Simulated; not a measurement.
A series of calculations on BN

### Relaxation

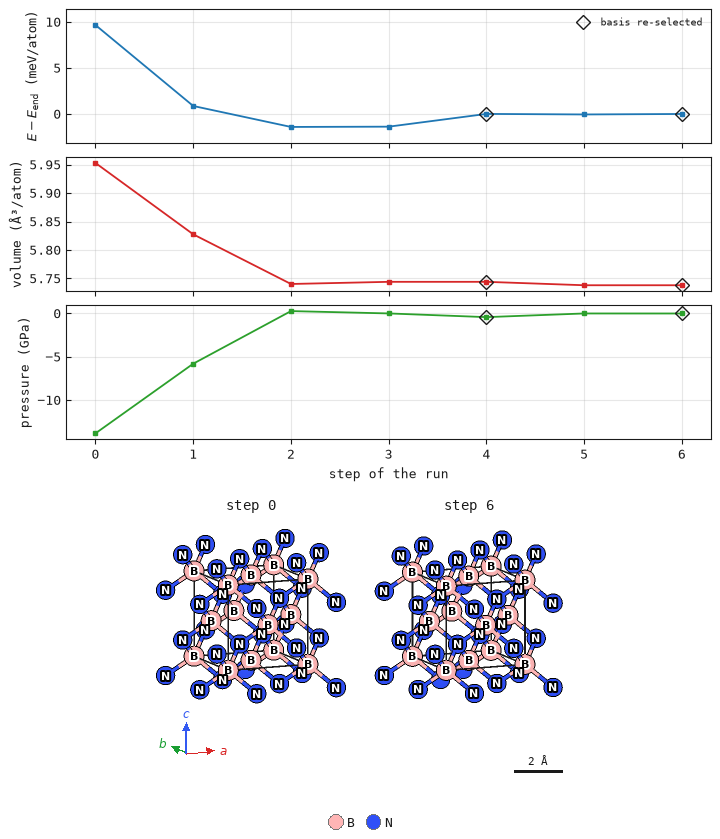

First and last geometry of a relaxation of solid BN (set up in F-43m), with the history of the run. A ball-and-stick model of the conventional cell (4 times the calculation's cell), seen slightly off an axis. Lengths and directions refer to the drawn axes.

Case: relaxed again under DFT LDA, scalar-relativistic, plane waves, PAW.

Method: DFT LDA, scalar-relativistic, plane waves, PAW. Set-up: plane-wave cutoff 420 eV; k-point mesh 12 × 12 × 12; occupations gaussian; smearing width 0.02 eV; no spin polarisation; cell and atoms relaxed; force threshold 0.005 eV/Å; at most 50 steps.

Did the run converge, and what did it change?

It converged. Over 4 accepted moves (6 points after the start) the energy falls by 9.7 meV per atom. All forces vanish by symmetry, so only the cell relaxes. The pressure goes from −13.84 to −0.01 GPa. The SCF was repeated twice at an unchanged geometry on a basis and grid sized afresh for the cell, which shifted the energy by 1.4 meV per atom at most. The atoms keep their places relative to the cell (all moves are under 0.005 Å). The volume changes by −3.6 %, with a = b = c 3.625 → 3.581 Å (−1.2 %). Some distances before and after: B–N 1.570 → 1.550 Å. The space group stays F-43m (No. 216). The run took 8.4 s on 1 thread of Arm Neoverse V1, on a shared host, peak memory 0.26 GiB.

```tsv
step	E − E(0), meV/atom	pressure, GPa	volume, Å³/atom	note
0	0.00	-13.84	5.953	
1	-8.79	-5.80	5.828	
2	-11.07	0.27	5.740	
3	-11.04	0.00	5.744	
4	-9.65	-0.43	5.744	same geometry, new basis
5	-9.71	-0.01	5.738	
6	-9.66	-0.01	5.738	same geometry, new basis
```

### Relaxation

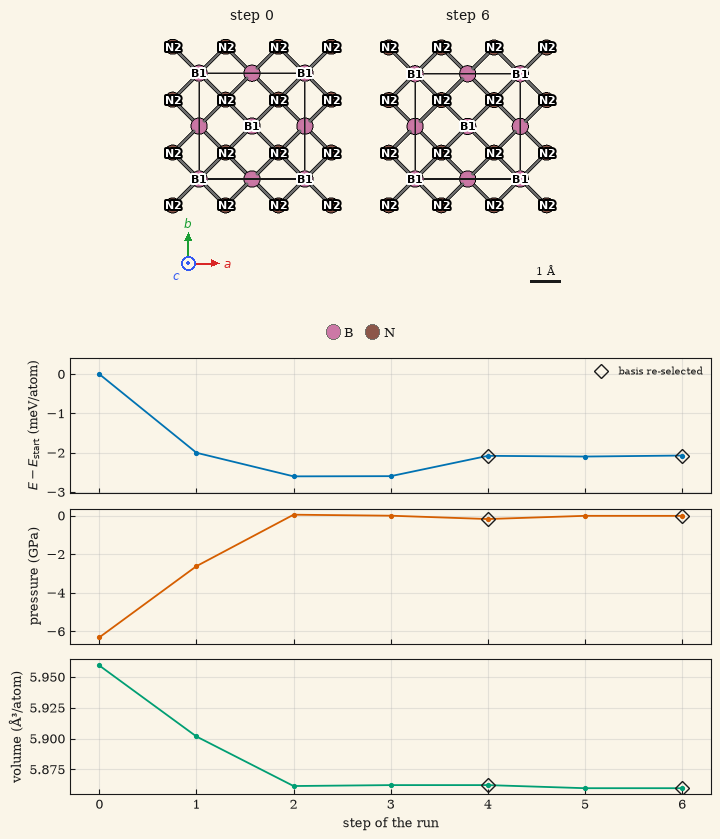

First and last geometry of a relaxation of solid BN (set up in F-43m), with the history of the run. Style: ball-and-stick. Shown: the conventional cell (4 times the calculation's cell), along the c axis. Lengths and directions refer to the drawn axes.

Theory: DFT PBEsol, scalar-relativistic, plane waves, PAW.

The input:
```yaml
crystal:
  lattice:
    - [0.0, 1.813001, 1.813001]
    - [1.813001, 0.0, 1.813001]
    - [1.813001, 1.813001, 0.0]
  atoms:
    - { symbol: B, position: [0.0, 0.0, 0.0] }
    - { symbol: "N", position: [0.75, 0.75, 0.75] }
basis:
  ecutwfc: 420
kpoints:
  mp_grid: { grid: [12, 12, 12] }
hamiltonian:
  xc: pbesol
scf:
  occupations: { method: gaussian, width: 0.02 }
output:
  forces: true
  stress: true
  eigenvalues: true
relax:
  adjacent_minimum: "off"
  f_tol: 0.005
  max_steps: 80
  cell: { stress_tol: 0.05 }
```

Launched with:
```bash
dft run input.yaml --threads 1 --pin off --max-ram 3072MiB --backend cpu --events-out ev --progress --plain --runs-dir out
```

What do the curves and the structures tell?

Answer. It converged. Over 4 accepted moves (6 points after the start) the energy falls by 2.1 meV per atom. All forces vanish by symmetry, so only the cell relaxes. The pressure goes from −6.31 to −0.01 GPa. The SCF was repeated twice at an unchanged geometry on a basis and grid sized afresh for the cell, which shifted the energy by 0.5 meV per atom at most. No atom moves by more than 0.005 Å relative to the cell. The volume changes by −1.7 %, with a = b = c 3.626 → 3.606 Å (−0.6 %). Near-neighbour distances that change, for instance: B1–N2 1.570 → 1.561 Å. The space group stays F-43m (No. 216). Cost: 3.2 s on 1 thread of AMD EPYC 9R45 96-Core Processor (Zen 5), with other jobs on the host, peak memory 0.33 GiB.

### Scan

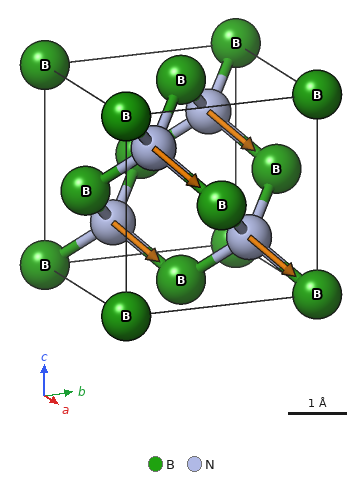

Energy scan for a crystal of BN (F-43m), in which the whole N sublattice is shifted rigidly, towards the nearest copy of atom 1 (B) at 1.570 Å, all else fixed. The picture shows the reference cell. The orange arrows give the direction of positive displacement. A ball-and-stick model of the conventional cell (4 times the calculation's cell), seen slightly off an axis. Lengths and directions refer to the drawn axes.

Theory: DFT PBEsol, scalar-relativistic, plane waves, PAW. Set-up: plane-wave cutoff 420 eV; k-point mesh 12 × 12 × 12; occupations gaussian; smearing width 0.05 eV; no spin polarisation. Energies (free energies at the smearing named) are counted from the cell as listed in its source, which wasn't relaxed.

```xyz
2
Lattice="0.0000 1.8130 1.8130 1.8130 0.0000 1.8130 1.8130 1.8130 0.0000" Properties=species:S:1:pos:R:3 pbc="T T T"
B     0.0000    0.0000    0.0000
N     2.7195    2.7195    2.7195
```

> Predict the energy profile (the displacement: −0.1000, −0.0750, −0.0500, −0.0250, 0.0000, 0.0250, 0.0500, 0.0750, 0.0875, 0.1000 Å).

```
displacement (Å)  ΔE (meV/cell)
         −0.1000           99.9
         −0.0750           58.7
         −0.0500           27.2
         −0.0250            7.1
          0.0000            0.0
          0.0250            7.6
          0.0500           31.7
          0.0750           74.0
          0.0875          102.5
          0.1000          136.3
```

Of the computed points the lowest is at the displacement 0.00 Å, 0.0 meV/cell. A fit over the points gives a curvature at zero of about 24 eV/Å² per cell. The well is lopsided: at ±0.1000 Å the energy is 1.4 times higher on the positive side. At the highest point the shortest interatomic distance is 1.47 Å, against 1.57 Å in the reference. The distortion takes the space group from F-43m to R3m.

The computed profile:

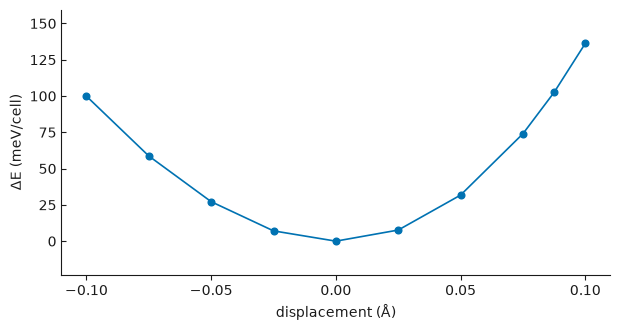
